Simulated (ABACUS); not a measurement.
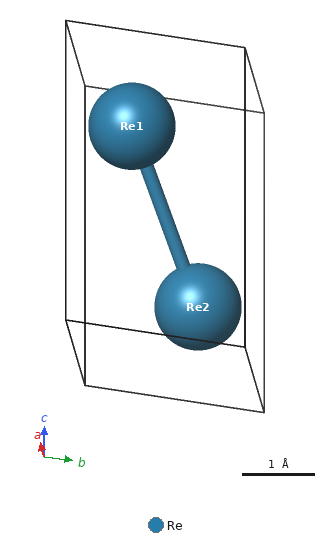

Fig. 1: The structure as given in the input (ball-and-stick view of the cell of the calculation, seen at an oblique angle; atoms are numbered from 1 in the order of the input).

## Electronic-structure run of Re

System: Re (P6₃/mmc, 2 atoms in the cell).
Method: Kohn-Sham DFT of a periodic cell, TM, SG15 ONCV 1.2 PBE, no spin polarisation (ABACUS 3.10.1).

The structure derives from an entry of the Crystallography Open Database. It belongs to a series of runs on one base structure; here: bands on the converged density.

**What the program printed**
```
ABACUS v3.10.1

               Atomic-orbital Based Ab-initio Computation at UStc

 ------------------------------------------------------------------------------------

 READING GENERAL INFORMATION
                           global_out_dir = OUT.Re/
                           global_in_card = INPUT
                               pseudo_dir = ./
                              orbital_dir =
                                    DSIZE = 4
                                    GSIZE = 1

 READING UNITCELL INFORMATION
                                    ntype = 1
                  lattice constant (Bohr) = 1.88973
              lattice constant (Angstrom) = 1

 READING ATOM TYPE 1
                               atom label = Re
                      L=0, number of zeta = 1
                      L=1, number of zeta = 1
                      L=2, number of zeta = 1
             number of atom for this type = 2

                        TOTAL ATOM NUMBER = 2
DIRECT COORDINATES
    atom                   x                   y                   z     mag                  vx                  vy                  vz
taud_Re1            0.6666666667        0.3333333333        0.7500000000  0.0000        0.0000000000        0.0000000000        0.0000000000
taud_Re2            0.3333333333        0.6666666667        0.2500000000  0.0000        0.0000000000        0.0000000000        0.0000000000

                          Volume (Bohr^3) = 198.59
                             Volume (A^3) = 29.4279

 Lattice vectors: (Cartesian coordinate: in unit of a_0)
              +2.7608                  +0                  +0
              -1.3804            +2.39092                  +0
                   +0                  +0             +4.4582
 Reciprocal vectors: (Cartesian coordinate: in unit of 2 pi/a_0)
            +0.362214           +0.209124                  -0
                   -0           +0.418249                  -0
                   +0                  -0           +0.224306
 The esolver type has been set to : ksdft_pw

                PAO radial cut off (Bohr) = 10

 Read in pseudopotential file is Re_ONCV_PBE-1.2.upf
                     pseudopotential type = NC
          exchange-correlation functional = PBE
                 nonlocal core correction = 0
                        valence electrons = 15
                                     lmax = 3
                           number of zeta = 0
                     number of projectors = 8
                           L of projector = 0
                           L of projector = 0
                           L of projector = 1
                           L of projector = 1
                           L of projector = 2
                           L of projector = 2
                           L of projector = 3
                           L of projector = 3
 XC functional updated to : MGGA_X_TM+MGGA_C_TM
          exchange-correlation functional = MGGA_X_TM+MGGA_C_TM
     initial pseudo atomic orbital number = 0

 SETUP THE ELECTRONS NUMBER
            electron number of element Re = 15
      total electron number of element Re = 30
            AUTOSET number of electrons:  = 30
                           occupied bands = 15
                                   NBANDS = 25
                                   NLOCAL = 18

%%%%%%%%%%%%%%%%%%%%%%%%%%%%%%%%%%%%%%%%%%%%%%%%%%%%%%%%%%%%%%%%%%%%%%%%%%%%%%%%%%%%%%%%%%%%%%%%%%%%%%%%%%
 Warning: the number of valence electrons in pseudopotential > 7 for Re: [Xe] 4f14 5d5 6s2
 Pseudopotentials with additional electrons can yield (more) accurate outcomes, but may be less efficient.
 If you're confident that your chosen pseudopotential is appropriate, you can safely ignore this warning.
%%%%%%%%%%%%%%%%%%%%%%%%%%%%%%%%%%%%%%%%%%%%%%%%%%%%%%%%%%%%%%%%%%%%%%%%%%%%%%%%%%%%%%%%%%%%%%%%%%%%%%%%%%

 SETUP THE PLANE WAVE BASIS
 energy cutoff for charge/potential (unit:Ry) = 336
            fft grid for charge/potential = [ 32, 32, 50 ]
                        fft grid division = [ 1, 1, 1 ]
        big fft grid for charge/potential = [ 32, 32, 50 ]
                                     nbxx = 51200
                                     nrxx = 51200

 SETUP PLANE WAVES FOR CHARGE/POTENTIAL
                    number of plane waves = 20641
                         number of sticks = 637

 PARALLEL PW FOR CHARGE/POTENTIAL
     PROC   COLUMNS(POT)             PW
        1            637          20641
 --------------- sum -------------------
        1            637          20641
                            number of |g| = 1038
                                  max |g| = 30.388
                                  min |g| = 0

----------- Double Check Mixing Parameters Begin ------------
mixing_type: broyden
mixing_beta: 0.7
mixing_gg0: 1
mixing_gg0_min: 0.1
mixing_ndim: 8
----------- Double Check Mixing Parameters End ------------

 SETUP K-POINTS
                                    nspin = 1
                                   nkstot = 93
K-POINTS DIRECT COORDINATES
 KPOINTS    DIRECT_X    DIRECT_Y    DIRECT_Z  WEIGHT
       1  0.00000000  0.00000000  0.00000000  1.0000
       2  0.05000000  0.00000000  0.00000000  1.0000
       3  0.10000000  0.00000000  0.00000000  1.0000
       4  0.15000000  0.00000000  0.00000000  1.0000
       5  0.20000000  0.00000000  0.00000000  1.0000
       6  0.25000000  0.00000000  0.00000000  1.0000
       7  0.30000000  0.00000000  0.00000000  1.0000
       8  0.35000000  0.00000000  0.00000000  1.0000
       9  0.40000000  0.00000000  0.00000000  1.0000
      10  0.45000000  0.00000000  0.00000000  1.0000
      11  0.50000000  0.00000000  0.00000000  1.0000
      12  0.48333333  0.03333333  0.00000000  1.0000
      13  0.46666667  0.06666667  0.00000000  1.0000
      14  0.45000000  0.10000000  0.00000000  1.0000
      15  0.43333333  0.13333333  0.00000000  1.0000
      16  0.41666666  0.16666666  0.00000000  1.0000
      17  0.40000000  0.20000000  0.00000000  1.0000
      18  0.38333333  0.23333333  0.00000000  1.0000
      19  0.36666666  0.26666666  0.00000000  1.0000
      20  0.35000000  0.30000000  0.00000000  1.0000
      21  0.33333333  0.33333333  0.00000000  1.0000
      22  0.30000000  0.30000000  0.00000000  1.0000
      23  0.26666666  0.26666666  0.00000000  1.0000
      24  0.23333333  0.23333333  0.00000000  1.0000
      25  0.20000000  0.20000000  0.00000000  1.0000
      26  0.16666666  0.16666666  0.00000000  1.0000
      27  0.13333333  0.13333333  0.00000000  1.0000
      28  0.10000000  0.10000000  0.00000000  1.0000
      29  0.06666667  0.06666667  0.00000000  1.0000
      30  0.03333333  0.03333333  0.00000000  1.0000
[... 63 further k points ...]

           k-point number in this process = 24
       minimum distributed K point number = 23

[... K-POINTS CARTESIAN COORDINATES: 24 rows ...]

[... K-POINTS DIRECT COORDINATES: 24 rows ...]

 SETUP PLANE WAVES FOR WAVE FUNCTIONS
     energy cutoff for wavefunc (unit:Ry) = 84
              fft grid for wave functions = [ 32, 32, 50 ]
                    number of plane waves = 3345
                         number of sticks = 187

 PARALLEL PW FOR WAVE FUNCTIONS
     PROC   COLUMNS(POT)             PW
        1            187           3345
 --------------- sum -------------------
        1            187           3345

 SETUP NONLOCAL PSEUDOPOTENTIALS IN PLANE WAVE BASIS
 Re non-local projectors:
 projector 1 L=0
 projector 2 L=0
 projector 3 L=1
 projector 4 L=1
 projector 5 L=2
 projector 6 L=2
 projector 7 L=3
 projector 8 L=3
      TOTAL NUMBER OF NONLOCAL PROJECTORS = 64

 Init Non-Local PseudoPotential table :
 Init Non-Local-Pseudopotential done.

                                     npwx = 2607

 -------------------------------------------
 NONSELF-CONSISTENT
 -------------------------------------------
                                 init_chg = file
 try to read charge from file
 Read in the charge density: OUT.Re//Re-CHARGE-DENSITY.restart
 try to read kinetic energy density from file
 Read in the kinetic energy density: OUT.Re//Re-TAU-DENSITY.restart

 PW ALGORITHM --------------- ION=   1  ELEC=   1--------------------------------
 k(1/93) Iter steps (avg)=28 threshold=1e-07
 k(2/93) Iter steps (avg)=20 threshold=1e-07
 k(3/93) Iter steps (avg)=18 threshold=1e-07
 k(4/93) Iter steps (avg)=19 threshold=1e-07
 k(5/93) Iter steps (avg)=21 threshold=1e-07
 k(6/93) Iter steps (avg)=21 threshold=1e-07
 k(7/93) Iter steps (avg)=25 threshold=1e-07
 k(8/93) Iter steps (avg)=16 threshold=1e-07
 k(9/93) Iter steps (avg)=14 threshold=1e-07
 k(10/93) Iter steps (avg)=12 threshold=1e-07
 k(11/93) Iter steps (avg)=13 threshold=1e-07
 k(12/93) Iter steps (avg)=12 threshold=1e-07
 k(13/93) Iter steps (avg)=12 threshold=1e-07
 k(14/93) Iter steps (avg)=12 threshold=1e-07
 k(15/93) Iter steps (avg)=12 threshold=1e-07
 k(16/93) Iter steps (avg)=14 threshold=1e-07
 k(17/93) Iter steps (avg)=15 threshold=1e-07
 k(18/93) Iter steps (avg)=15 threshold=1e-07
 k(19/93) Iter steps (avg)=17 threshold=1e-07
 k(20/93) Iter steps (avg)=20 threshold=1e-07
 k(21/93) Iter steps (avg)=19 threshold=1e-07
 k(22/93) Iter steps (avg)=18 threshold=1e-07
 k(23/93) Iter steps (avg)=16 threshold=1e-07
 k(24/93) Iter steps (avg)=21 threshold=1e-07
[... levels at 24 k points of this process ...]

 Density error is 0.00000000000
                          Error Threshold = 1.00000000000e-07
----------------------------------------------------------
     Energy           Rydberg                 eV
----------------------------------------------------------
 E_KohnSham     -319.3595843108      -4345.1100575385
 E_KS(sigma->0) -319.3587268069      -4345.0983905996
 E_Harris       -319.3595843108      -4345.1100575385
 E_band         -10.6255757245       -144.5683743833
 E_one_elec     -43.5151060076       -592.0533907769
 E_Hartree      38.7739821135        527.5470908941
 E_xc           -33.9551748658       -461.9838547612
 E_Ewald        -280.6615705432      -3818.5965690167
 E_entropy(-TS) -0.0017150078        -0.0233338778
 E_descf        0.0000000000         0.0000000000
 E_exx          0.0000000000         0.0000000000
 E_Fermi        1.7732462823         24.1262533963
----------------------------------------------------------

 charge density convergence is achieved
 final etot is -4345.1100575 eV
 EFERMI = 24.126253396 eV

 STATE ENERGY(eV) AND OCCUPATIONS    NSPIN == 1
 1/24 kpoint (Cartesian) = 0.0000 0.0000 0.0000 (2599 pws)
       1       -56.1031      0.0215054
       2       -55.9831      0.0215054
       3       -18.4560      0.0215054
       4       -17.4186      0.0215054
       5       -17.4186      0.0215054
       6       -17.2465      0.0215054
       7       -17.2465      0.0215054
       8       -17.2319      0.0215054
       9        14.2140      0.0215054
      10        17.4641      0.0215054
      11        22.5590      0.0215054
      12        22.5590      0.0215054
      13        22.5616      0.0215054
      14        23.4065      0.0215054
      15        23.4065      0.0215054
      16        24.3394    0.000298410
      17        24.3394    0.000298410
      18        24.4952    1.34234e-05
      19        27.5329    5.53283e-32
      20        27.5329    5.53283e-32
      21        34.1275        0.00000
      22        37.2462        0.00000
      23        39.2559        0.00000
      24        40.8845        0.00000
      25        45.7209        0.00000

 2/24 kpoint (Cartesian) = 0.018111 0.010456 0.0000 (2581 pws)
       1       -56.1007      0.0215054
       2       -55.9820      0.0215054
       3       -18.4466      0.0215054
       4       -17.4407      0.0215054
       5       -17.4258      0.0215054
       6       -17.2695      0.0215054
       7       -17.2497      0.0215054
       8       -17.2358      0.0215054
       9        14.3169      0.0215054
      10        17.5609      0.0215054
      11        22.2248      0.0215054
      12        22.6526      0.0215054
      13        22.8574      0.0215054
      14        23.3279      0.0215054
      15        23.4951      0.0215053
      16        24.0510      0.0175973
      17        24.2567     0.00147466
      18        24.3313    0.000350366
      19        27.5911    1.72610e-32
      20        27.9891    6.02478e-36
      21        34.1324        0.00000
      22        37.4815        0.00000
      23        39.4054        0.00000
      24        41.0530        0.00000
      25        44.4722        0.00000

 3/24 kpoint (Cartesian) = 0.036221 0.020912 0.0000 (2603 pws)
       1       -56.0936      0.0215054
       2       -55.9788      0.0215054
       3       -18.4189      0.0215054
       4       -17.5048      0.0215054
       5       -17.4462      0.0215054
       6       -17.3359      0.0215054
       7       -17.2594      0.0215054
       8       -17.2476      0.0215054
       9        14.6184      0.0215054
      10        17.8368      0.0215054
      11        21.8344      0.0215054
      12        22.9309      0.0215054
      13        23.0460      0.0215054
      14        23.2345      0.0215054
      15        23.2368      0.0215054
      16        23.7580      0.0214918
      17        24.0350      0.0185214
      18        24.1728     0.00608141
      19        27.7408    8.65176e-34
      20        28.9845    1.36136e-44
      21        34.1182    3.49886e-89
      22        38.1475        0.00000
      23        39.8128        0.00000
      24        41.5632        0.00000
      25        43.1118        0.00000

 4/24 kpoint (Cartesian) = 0.054332 0.031369 0.0000 (2607 pws)
       1       -56.0825      0.0215054
       2       -55.9740      0.0215054
       3       -18.3741      0.0215054
       4       -17.6044      0.0215054
       5       -17.4774      0.0215054
       6       -17.4375      0.0215054
       7       -17.2751      0.0215054
       8       -17.2675      0.0215054
       9        15.0956      0.0215054
      10        18.2400      0.0215054
      11        21.4313      0.0215054
      12        22.3338      0.0215054
      13        22.7760      0.0215054
      14        23.3862      0.0215054
      15        23.5983      0.0215048
      16        23.7302      0.0214976
      17        23.9528      0.0208552
      18        24.1861     0.00499233
      19        27.9308    1.93633e-35
      20        30.1633    7.85501e-55
      21        34.0302    2.03010e-88
      22        39.1001        0.00000
      23        40.2531        0.00000
      24        42.1267        0.00000
      25        42.3904        0.00000

 5/24 kpoint (Cartesian) = 0.072443 0.041825 0.0000 (2593 pws)
       1       -56.0682      0.0215054
       2       -55.9682      0.0215054
       3       -18.3147      0.0215054
       4       -17.7294      0.0215054
       5       -17.5626      0.0215054
       6       -17.5157      0.0215054
       7       -17.2956      0.0215054
       8       -17.2954      0.0215054
       9        15.7078      0.0215054
      10        18.6508      0.0215054
      11        21.1243      0.0215054
      12        21.4747      0.0215054
      13        22.4884      0.0215054
      14        23.3948      0.0215054
      15        23.6966      0.0215014
      16        24.0046      0.0197702
      17        24.1001      0.0135056
      18        24.7626    6.38094e-08
      19        28.1178    4.59674e-37
      20        31.3974    1.50119e-65
      21        33.8443    8.36943e-87
      22        39.7772        0.00000
      23        39.9964        0.00000
      24        42.1746        0.00000
      25        42.3316        0.00000

 6/24 kpoint (Cartesian) = 0.090553 0.052281 0.0000 (2597 pws)
       1       -56.0518      0.0215054
       2       -55.9623      0.0215054
       3       -18.2436      0.0215054
       4       -17.8674      0.0215054
       5       -17.6977      0.0215054
       6       -17.5571      0.0215054
       7       -17.3315      0.0215054
       8       -17.3190      0.0215054
       9        16.3923      0.0215054
      10        18.8661      0.0215054
      11        20.7044      0.0215054
      12        21.0603      0.0215054
      13        22.3345      0.0215054
      14        23.0666      0.0215054
      15        23.4343      0.0215054
      16        24.7435    9.35287e-08
      17        24.7637    6.24892e-08
      18        25.4620    5.37231e-14
      19        28.2771    1.89884e-38
      20        32.6223    3.44473e-76
      21        33.5897    1.36175e-84
      22        38.9769        0.00000
      23        39.2244        0.00000
      24        41.0689        0.00000
      25        42.9246        0.00000

[... levels at 18 further k points ...]

 --------------------------------------------
 !FINAL_ETOT_IS -4345.110057538544 eV
 --------------------------------------------

 Output bands in file: OUT.Re/BANDS_1.dat
```

This output came from the following input.

**Input**
```
INPUT_PARAMETERS
suffix              Re
calculation         nscf
basis_type          pw
pseudo_dir          ./
symmetry            -1
dft_functional      MGGA_X_TM+MGGA_C_TM
ecutwfc             84.0
pseudo_rcut         10
nspin               1
nbands              25
ks_solver           dav
smearing_method     fd
smearing_sigma      0.00367493
scf_thr             1e-08
scf_nmax            100
mixing_type         broyden
mixing_beta         0.7
mixing_tau          1
init_chg            file
pw_diag_thr         1e-07
out_band            1
kpar                4
```

**File STRU**
```
ATOMIC_SPECIES
Re 186.2070 Re_ONCV_PBE-1.2.upf

LATTICE_CONSTANT
1.8897261246

LATTICE_VECTORS
2.7608000000 0.0000000000 0.0000000000
-1.3804000000 2.3909229348 0.0000000000
0.0000000000 0.0000000000 4.4582000000

ATOMIC_POSITIONS
Direct

Re
0.0
2
0.6666666667 0.3333333333 0.7500000000 1 1 1
0.3333333333 0.6666666667 0.2500000000 1 1 1
```

**File KPT**
```
K_POINTS
12
Line
0.00000000 0.00000000 0.00000000 10 // G
0.50000000 0.00000000 0.00000000 10 // M
0.33333333 0.33333333 0.00000000 10 // K
0.00000000 0.00000000 0.00000000 10 // G
0.00000000 0.00000000 0.50000000 10 // A
0.50000000 0.00000000 0.50000000 10 // L
0.33333333 0.33333333 0.50000000 10 // H
0.00000000 0.00000000 0.50000000 1 // A
0.50000000 0.00000000 0.50000000 10 // L
0.50000000 0.00000000 0.00000000 1 // M
0.33333333 0.33333333 0.00000000 10 // K
0.33333333 0.33333333 0.50000000 1 // H
```

Run as:
```bash
OMP_NUM_THREADS=1 mpirun -np 4 abacus > log
```

**Summary**

| quantity | value |
| --- | --- |
| outcome | converged |
| space group (tolerance 0.01 Å) | P6₃/mmc (194) |
| electrons treated | 30 |
| Fermi energy of the self-consistent step | 24.118 eV |
| hardware | 4 threads of Intel Xeon (Sapphire Rapids), 16 GiB of memory available, shared host |
| wall time | 16 s (CPU time 63 s) |
| peak memory | 0.4 GiB |

**Notes**

Spin–orbit coupling is left out, which matters for Re.
